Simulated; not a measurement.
System: C.

```
CELL_PARAMETERS angstrom
2.45587 0.00000 0.00000
-1.22793 2.12684 0.00000
0.00000 0.00000 29.67016
ATOMIC_POSITIONS crystal
C 0.66667 0.33333 0.63121
C 0.66667 0.33333 0.13121
C 0.66667 0.33333 0.36879
C 0.66667 0.33333 0.86879
C 0.00000 0.00000 0.25001
C 0.33333 0.66667 0.86879
C 0.00000 0.00000 0.75001
C 0.66667 0.33333 0.25001
C 0.33333 0.66667 0.36879
C 0.33333 0.66667 0.75001
C 0.33333 0.66667 0.13121
C 0.33333 0.66667 0.63121
```

Space group P6₃/mmc; a cell that goes back to a database of computed crystals (as listed there, or changed since), not necessarily the ambient phase.

The calculation used an electronic-structure code, DFT r2SCAN, scalar-relativistic, plane waves, PAW.

> What will maps of the valence pseudo-density and electron localisation function show?

C–C (1.42 Å): ρ is about 2.1 e/Å³ halfway; the ELF peaks at about 0.95 between the atoms, as expected for a covalent bond.

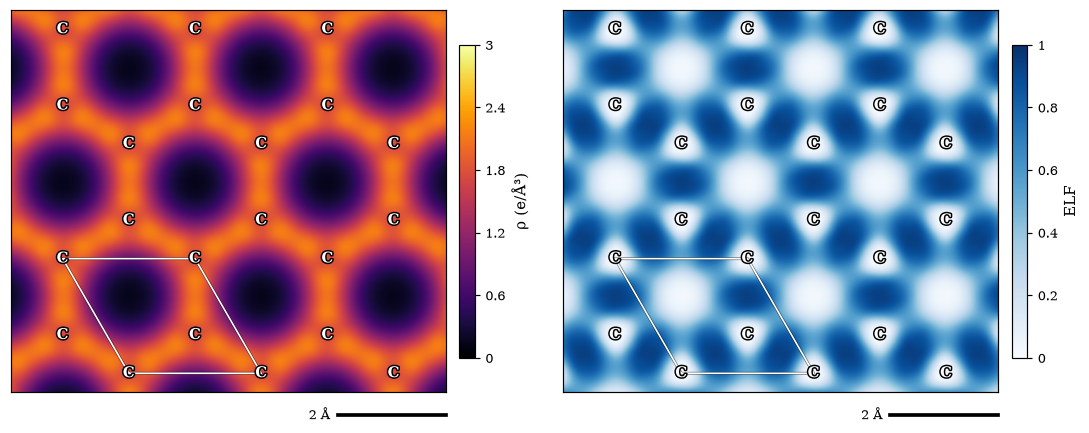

Computed valence pseudo-density and electron localisation function on the (001) plane of the conventional cell, in this order. 

In a PAW calculation such maps are meaningful between the atoms, not at the nuclei.

Cost: a run of the r2SCAN cell relaxation behind this (12 atoms in its input) needed 4 min (wall time) on 2 threads of Intel Xeon Platinum 8488C (Sapphire Rapids), with a peak memory of 0.92 GiB. The host was shared, so the time is rough. The program was a development build.
